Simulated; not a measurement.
# YOF: band-structure calculation

The run: band-structure calculation of YOF (P4/nmm, 6 atoms in the cell). Method and program: DFT, r2SCAN, plane waves, PAW, no spin polarisation.

The structure derives from a Materials Project entry. The geometry comes from this level: r2SCAN. Figures and captions count atoms from 1; the log counts them from 0 in places.

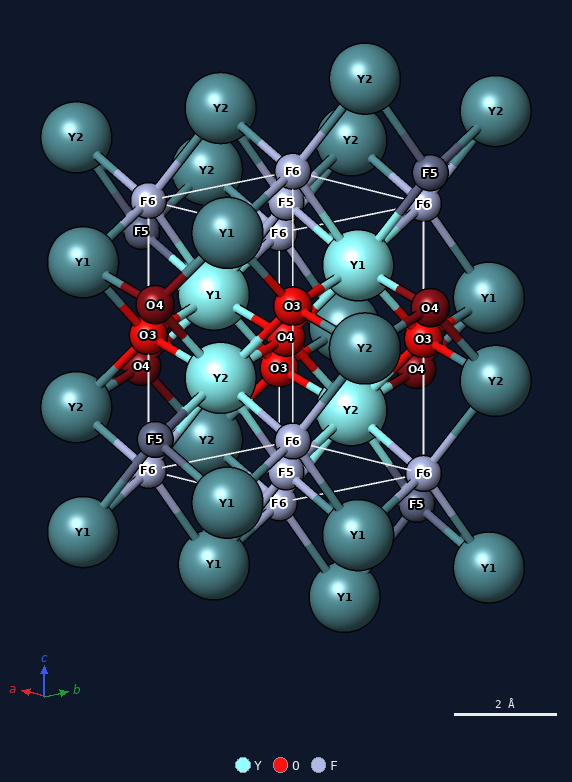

Fig. 1: The structure as given in the input (ball-and-stick view of the cell of the calculation, seen at an oblique angle; neighbours outside the cell are drawn fainter; atoms are numbered from 1 in the order of the input). An atom can appear more than once, as a periodic image.

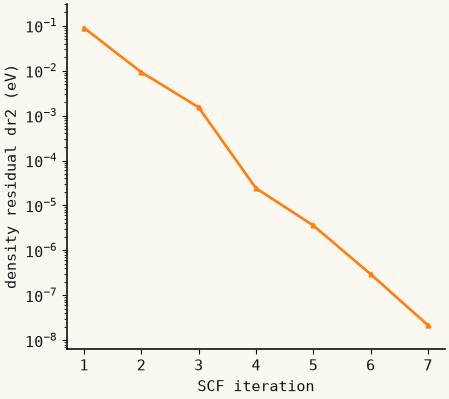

Fig. 2: Convergence of the self-consistent field: density residual dr2 against the SCF iteration. The residual falls at every step.

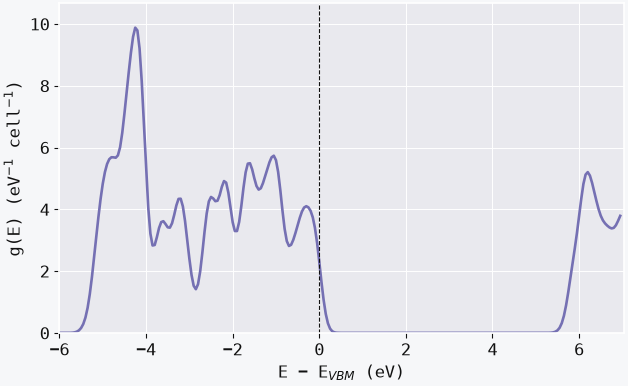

Fig. 3: Density of states (the curve is built from the levels of the k mesh with Gaussians 0.3 eV wide, which also blur the band edges), with energies from the valence-band top. There is a gap of 5.63 eV on the k-point mesh. Small ripples come from the finite k-point mesh.

These pictures come from the run below.

**Input**
```yaml
crystal:
  lattice:
    - [3.8331251876, 0.0, 0.0]
    - [0.0, 3.8331251876, 0.0]
    - [0.0, 0.0, 5.4501434644]
  atoms:
    - { symbol: "Y", position: [0.5, 0.0, 0.7113252815] }
    - { symbol: "Y", position: [0.0, 0.5, 0.2886747185] }
    - { symbol: O, position: [0.0, 0.0, 0.5] }
    - { symbol: O, position: [0.5, 0.5, 0.5] }
    - { symbol: F, position: [0.5, 0.5, 0.0] }
    - { symbol: F, position: [0.0, 0.0, 0.0] }
kpoints:
  mp_grid: { grid: [6, 6, 6] }
  band_path:
    path:
      - [0.0, 0.0, 0.0]
      - [0.0, 0.5, 0.0]
      - [0.5, 0.5, 0.0]
      - [0.0, 0.0, 0.5]
      - [0.0, 0.5, 0.5]
      - [0.5, 0.5, 0.5]
      - [0.244792, 0.244792, -0.5]
    npoints: 1
hamiltonian:
  xc: r2scan
scf:
  occupations: { method: fixed }
  n_extra_bands: 5
output:
  forces: true
  stress: true
  eigenvalues: true
```

Run as:
```bash
dft run input.yaml --threads 4 --pin off --max-ram 5529MiB --backend cpu --events-out ev --progress --plain --runs-dir out
```

**Log**
```
scf.n_extra_bands = 5 over 24 filled bands (N_el = 48.0): the run solves 29 bands
Engine: dft, aarch64-unknown-linux-gnu
Pseudopotentials: kind: paw
Pseudopotential: Y, paw, valence charge 11, recommended cutoff 500 eV (meta_gga), Y.paw
Pseudopotential: O, paw, valence charge 6, recommended cutoff 500 eV (meta_gga), O.paw
Pseudopotential: F, paw, valence charge 7, recommended cutoff 500 eV (meta_gga), F.paw
Functional definition: r2SCAN
  parameter k0 = 0.174
  parameter k1 = 0.065
  parameter a1 = 4.9479
  exchange = r2scan_x(k0 = k0, k1 = k1, a1 = a1)
  correlation = r2scan_c
Crystal: 6 atoms, lattice volume = 80.078 Å³
Basis set: ecut = 500 eV, 1979 PW (Γ), exchange–correlation on 120×120×160 points (64 copies of the dense FFT grid, shifted against one another)
Bands: 29, of which v1, the nominal top of the filled ones, is band 24 counted from 1 (23 counted from 0)
Symmetry: 16 space group operations
Space group: P4/nmm (ITA 129), of the structure as read, at distance tolerance 4.3e-5 Å
k-points: 40 of 216
Non-local potential: Y, projectors of the file, l = 0: 3, l = 1: 2, l = 2: 2, l = 3: 1
Non-local potential: O, projectors of the file, l = 0: 2, l = 1: 2, l = 2: 1
Non-local potential: F, projectors of the file, l = 0: 2, l = 1: 2, l = 2: 1
PAW form: soft (Blöchl's): semilocal exchange-correlation on the pseudo side does not see the compensation charge
PAW frozen core: Y, regenerated for the run's functional (the file was generated under x = pbe(κ = 0.804, μ = 0.2195149727645171), c = pbe(β = 0.06672455060314922))
PAW frozen core: O, regenerated for the run's functional (the file was generated under x = pbe(κ = 0.804, μ = 0.2195149727645171), c = pbe(β = 0.06672455060314922))
PAW frozen core: F, regenerated for the run's functional (the file was generated under x = pbe(κ = 0.804, μ = 0.2195149727645171), c = pbe(β = 0.06672455060314922))
PAW one-centre angular grid: Y, 590 points (default); XC on 160 Gauss nodes
PAW one-centre angular grid: O, 302 points (default); XC on 160 Gauss nodes
PAW one-centre angular grid: F, 302 points (default); XC on 160 Gauss nodes
Initial density: superposition of atomic densities (neutral atoms: chi_scale 0, normalization atom), corrected by the library's trained network
Initial wavefunctions: pseudopotential atomic-orbital guess
Functional: x = r2scan, c = r2scan; τ floored in thin density (d = 2e-4 eV/Å³)
SCF iter   1: F=—  HF=-10490.190423 eV  |F-HF|=—  |Δ(HF+E_count)|=         —  Δρ=1.02e-2  dr2=9.02e-2  dr2_τ=2.36e-1  ethr=1.77e-3  ⟨swp⟩=4.6  Hψ=4025  notcnv=0  defer=98
preconditioner: auto → Resta (q_TF=auto, 2.505 Å⁻¹)  ε∞=3.4  [insulator: Δε(μ)=5.809 eV  Ē_g=17.900 eV  n_scr=20 (ndim 8)  ℏωp=27.5 eV  f_vac=0.066  ε∞_Penn≈3.4]
SCF iter   2: F=—  HF=-10490.329829 eV  |F-HF|=—  |Δ(HF+E_count)|=   1.39e-1  Δρ=4.74e-3  dr2=9.25e-3  dr2_τ=2.34e-3  ethr=1.88e-4  ⟨swp⟩=2.0  Hψ=2308  notcnv=0  defer=106
SCF iter   3: F=—  HF=-10490.328601 eV  |F-HF|=—  |Δ(HF+E_count)|=   1.23e-3  Δρ=1.90e-3  dr2=1.53e-3  dr2_τ=1.87e-4  ethr=1.93e-5  ⟨swp⟩=3.0  Hψ=2153  notcnv=0  defer=120
SCF iter   4: F=—  HF=-10490.328356 eV  |F-HF|=—  |Δ(HF+E_count)|=   2.45e-4  Δρ=2.55e-4  dr2=2.42e-5  dr2_τ=5.03e-6  ethr=3.18e-6  ⟨swp⟩=2.0  Hψ=1946  notcnv=0  defer=120
SCF iter   5: F=—  HF=-10490.328369 eV  |F-HF|=—  |Δ(HF+E_count)|=   1.36e-5  Δρ=8.77e-5  dr2=3.58e-6  dr2_τ=4.97e-7  ethr=5.04e-8  ⟨swp⟩=2.0  Hψ=1807  notcnv=0  defer=93
SCF iter   6: F=—  HF=-10490.328369 eV  |F-HF|=—  |Δ(HF+E_count)|=   5.78e-7  Δρ=2.43e-5  dr2=2.96e-7  dr2_τ=5.39e-8  ethr=7.46e-9  ⟨swp⟩=2.0  Hψ=2000  notcnv=0  defer=93
SCF iter   7: F=-10490.328369 eV  HF=-10490.328369 eV  |F-HF|=7.19e-9  |Δ(HF+E_count)|=   6.30e-8  Δρ=5.51e-6  dr2=2.16e-8  dr2_τ=2.37e-9  ethr=2.08e-10  ⟨swp⟩=10.7  Hψ=5164  notcnv=0
SCF 1 converged in 7 iterations: F = -10490.328369 eV  dr2 = 2.16e-8
  greatest PAW one-centre occupation: 0.996 electrons in one spin orbital (limit 2), on the Y atom at site 1 (counted from 0), in its partial waves of l = 0
NSCF: frozen V_eff on 7 k-points
SCF converged after 7 iterations
Free energy (F): -10490.328369 eV
Harris-Foulkes:  -10490.328369 eV  (|F-HF|=7.19e-9)
Internal energy: -10490.328369 eV  (E = F + TS)
E sigma→0 (E₀):  -10490.328369 eV
Fermi energy:    7.941847 eV
--- Per-component energies (eV) ---
  E_band       = -255.944286
  E_kinetic    = 1385.640684
  E_local      = -2791.289586  (includes V_loc(G=0)·N_el)
  E_nonlocal   = 338.783428
  E_hartree    = 982.258698
  E_xc         = -647.867686
  E_vxc        = -896.868532  (∫ρ·V_xc dr)
  E_paw        = -6409.377126  (= ΣΔE_a)
  E_vpaw       = -311.900164  (= ΣTr[D̂ρ^β])
  E_aug_tail   = 0.004537  (compensation charges beyond the density's cutoff)
  E_vtau       = 55.161610  (kinetic-family band-sum trace: ∫τ·v_τ [+ j·A + Jᵃ·Aᵃ] dr)
  E_ewald      = -3348.046747
  E_core_change = -0.434572  (= ΣΔE_core)
  E_smearing   = -0.000000  (= −TS)
  E_closure    = -0.000000  (closes the sum)
  Σ components = -10490.328369   (vs F -10490.328369, Δ=0.00e0)
--- Forces (eV/Å), atoms counted from 1 ---
  atom   1  Y      0.00000000     0.00000000     0.00083814
  atom   2  Y      0.00000000     0.00000000    -0.00083814
  atom   3  O      0.00000000     0.00000000     0.00000000
  atom   4  O      0.00000000     0.00000000    -0.00000000
  atom   5  F      0.00000000     0.00000000     0.00000000
  atom   6  F      0.00000000     0.00000000     0.00000000
  max |Σ_I F_I| component: 8.32e-17 eV/Å
--- Stress (GPa, compression-positive) ---
        0.020466       0.000000       0.000000
        0.000000       0.020466       0.000000
        0.000000       0.000000       0.015094
  P = ⅓ Tr σ = 0.0187 GPa (0.187 kbar)
--- Band table (eV; the first three rows and the last of 40) ---
  k-point 0: bands = ["-33.1966", "-33.1083", "-16.2029", "-15.3710", "-13.0709", "-12.5963", "-12.5963", "-12.4082", "-12.3539", "-12.3539", "-8.4690", "-8.0479", "2.8250", "2.9916", "2.9916", "3.3166", "4.7868", "4.7868", "5.5300", "5.5300", "6.3730", "6.9182", "7.7313", "7.7313", "13.5678", "14.1464", "14.3065", "14.7323", "16.0037"]
  k-point 1: bands = ["-33.1937", "-33.1113", "-16.1975", "-15.3703", "-13.1635", "-12.5887", "-12.5887", "-12.3618", "-12.3618", "-12.3022", "-8.4752", "-8.0759", "2.9656", "3.0068", "3.0068", "3.4433", "4.7157", "4.7157", "5.5733", "5.5733", "6.1420", "6.7090", "7.7593", "7.7593", "13.7577", "14.1689", "14.3601", "14.9029", "15.9118"]
  k-point 2: bands = ["-33.1872", "-33.1178", "-16.1866", "-15.3687", "-13.3021", "-12.5717", "-12.5717", "-12.3795", "-12.3795", "-12.1359", "-8.4874", "-8.1328", "3.0395", "3.0395", "3.3142", "3.7484", "4.5877", "4.5877", "5.6240", "5.6446", "5.6446", "6.2480", "7.8142", "7.8142", "14.0616", "14.4766", "14.4881", "15.2112", "15.7092"]
  k-point 39: bands = ["-33.1184", "-33.1184", "-15.8842", "-15.8842", "-13.5396", "-13.5396", "-12.6145", "-12.6145", "-12.1861", "-12.1861", "-7.4954", "-7.4954", "2.7727", "2.7727", "3.8956", "3.8956", "4.9665", "4.9665", "5.0736", "5.0736", "7.1700", "7.1700", "7.6283", "7.6283", "14.0318", "14.0318", "15.4183", "15.4183", "15.4974"]
```

**File bands.tsv**
```
# k_distance	band_0	band_1	band_2	band_3	band_4	band_5	band_6	band_7	band_8	band_9	band_10	band_11	band_12	band_13	band_14	band_15	band_16	band_17	band_18	band_19	band_20	band_21	band_22	band_23	band_24	band_25	band_26	band_27	band_28
# fermi_ev = 7.941847
# lock_threshold_ev = 1e-6
# [0, 0, 0] at k_distance = 0.000000
# [0, 0.5, 0] at k_distance = 0.819590
# [0.5, 0.5, 0] at k_distance = 1.639181
# [0, 0, 0.5] at k_distance = 2.933677
# [0, 0.5, 0.5] at k_distance = 3.753268
# [0.5, 0.5, 0.5] at k_distance = 4.572858
# [0.244792, 0.244792, -0.5] at k_distance = 5.868644
# levels_relative_to = fermi_ev
# free_energy_ev = -10490.328369
# largest_residual_norms_ev = 9.548e-4 1.088e-3 1.453e-4 1.851e-4 2.013e-4 1.007e-3 1.856e-4 1.260e-3 1.592e-4 1.945e-4 7.250e-4 7.106e-4 1.315e-3 1.121e-3 3.613e-4 1.106e-3 7.284e-4 1.418e-3 9.985e-4 1.094e-3 5.085e-4 5.273e-4 5.460e-4 6.050e-4 6.231e-4 1.130e-3 9.852e-4 1.266e-3 1.939e-3
0.000000	-41.138445	-41.050157	-24.144723	-23.312856	-21.012792	-20.538098	-20.538098	-20.350020	-20.295731	-20.295731	-16.410857	-15.989724	-5.116851	-4.950263	-4.950263	-4.625256	-3.155003	-3.155003	-2.411891	-2.411891	-1.568837	-1.023623	-0.210519	-0.210519	5.625906	6.204560	6.364691	6.790463	8.061886
0.819590	-41.077333	-41.077333	-23.797032	-23.797032	-21.255962	-21.255962	-20.399067	-20.399067	-20.168583	-20.168583	-15.835248	-15.835248	-4.514366	-4.514366	-4.114382	-4.114382	-4.105973	-4.105973	-1.735169	-1.735169	-1.687164	-1.687164	-0.678536	-0.678536	6.086142	6.086142	7.237708	7.237708	8.126918
1.639181	-41.060270	-41.060270	-23.881122	-23.881122	-21.125680	-21.125680	-20.552208	-20.552208	-20.461709	-20.461709	-15.410358	-15.410358	-5.398753	-5.398753	-4.129802	-4.129802	-2.988666	-2.988666	-2.554820	-2.554820	-0.591107	-0.591107	-0.285235	-0.285235	5.682344	5.682344	7.383909	7.383909	8.023397
2.933677	-41.125297	-41.063481	-24.122954	-23.309799	-21.301089	-20.503799	-20.503799	-20.331449	-20.331449	-20.006282	-16.435348	-16.103607	-4.884719	-4.884719	-4.388032	-3.996406	-3.413960	-3.413960	-2.637314	-2.266585	-2.266585	-1.964675	-0.100721	-0.100721	6.205641	6.627295	6.869903	7.613998	7.650173
3.753268	-41.077244	-41.077244	-23.822380	-23.822380	-21.044466	-21.044466	-20.398570	-20.398570	-20.391593	-20.391593	-15.793595	-15.793595	-4.346200	-4.346200	-4.212908	-4.212908	-3.984020	-3.984020	-1.899363	-1.899363	-1.555368	-1.555368	-0.971642	-0.971642	6.944661	6.944661	7.122809	7.122809	7.640269
4.572858	-41.060248	-41.060248	-23.826091	-23.826091	-21.481442	-21.481442	-20.556356	-20.556356	-20.127921	-20.127921	-15.437249	-15.437249	-5.169150	-5.169150	-4.046257	-4.046257	-2.975332	-2.975332	-2.868285	-2.868285	-0.771811	-0.771811	-0.313514	-0.313514	6.089973	6.089973	7.476419	7.476419	7.555519
5.868644	-41.093898	-41.061842	-23.993190	-23.574744	-21.401491	-21.032743	-20.434472	-20.360668	-20.225993	-20.218009	-15.886206	-15.777822	-5.036492	-4.244736	-4.240116	-4.130717	-4.038378	-3.082542	-2.656017	-1.750381	-1.610879	-1.561720	-1.458704	0.034505	6.081805	6.719616	6.885590	7.481513	8.209644
```

**Results in brief**

```csv
quantity,value
outcome,converged
space group (tolerance 0.01 Å),P4/nmm (129)
electrons treated,48
free energy,−10490.3284 eV
Fermi energy,7.942 eV
gap on the k-point mesh,5.63 eV
pressure,0.02 GPa
largest force (length of the vector),0.001 eV/Å
hardware,"4 threads of Arm Neoverse V1, 24 GiB of memory available, shared host"
wall time,4.6 s (CPU time 17 s)
peak memory,0.57 GiB
```
